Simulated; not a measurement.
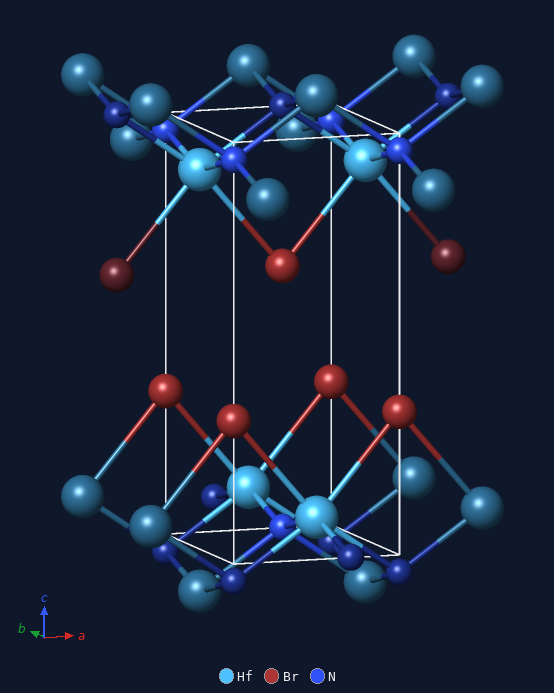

This ball-and-stick model is shown slightly off an axis. Atoms at the boundary of the conventional unit cell (the box) are drawn once for each face, edge or corner they touch. Neighbours across the faces are drawn wherever a bond reaches them, in fainter colours.

Size of the cell: a = 3.56 Å, b = 4.12 Å, c = 8.64 Å, α = 90.00°, β = 90.00°, γ = 90.00°.

### What composition does the cell have?

HfBrN. The cell holds 2 Hf, 2 Br, 2 N, counting shared atoms by their share.

### Which space group does it belong to?

Pmmn (No. 59), with Hf on 2b, Br on 2a and N on 2a.

### How many neighbours does Br have, and of what kind?

Each Br has two Hf in a bent arrangement at about 2.7 Å.

### What is the coordination of Hf?

Each Hf has four N and two Br (about 2.1 Å to N, 2.7 Å to Br). Not all metal-metal contacts are counted.

### Does the bonding give isolated units, chains, sheets or a framework?

The bonds build HfBrN layers parallel to (001).

The cell started as a structure as deposited in the Crystallography Open Database. Earlier steps of the study may have refined or changed the cell and positions. A calculation with the program used it as input.

The PBE+D3(BJ) single point behind this (18 atoms in its input) took 2.1 s of wall time on 4 threads of Arm Neoverse V2, with a peak memory of 0.61 GiB. Launch command: `dft run input.yaml --threads 4 --pin off --max-ram 5120MiB --backend cpu --events-out ev --progress --plain --runs-dir out`. The host was shared, and the program was a development build.
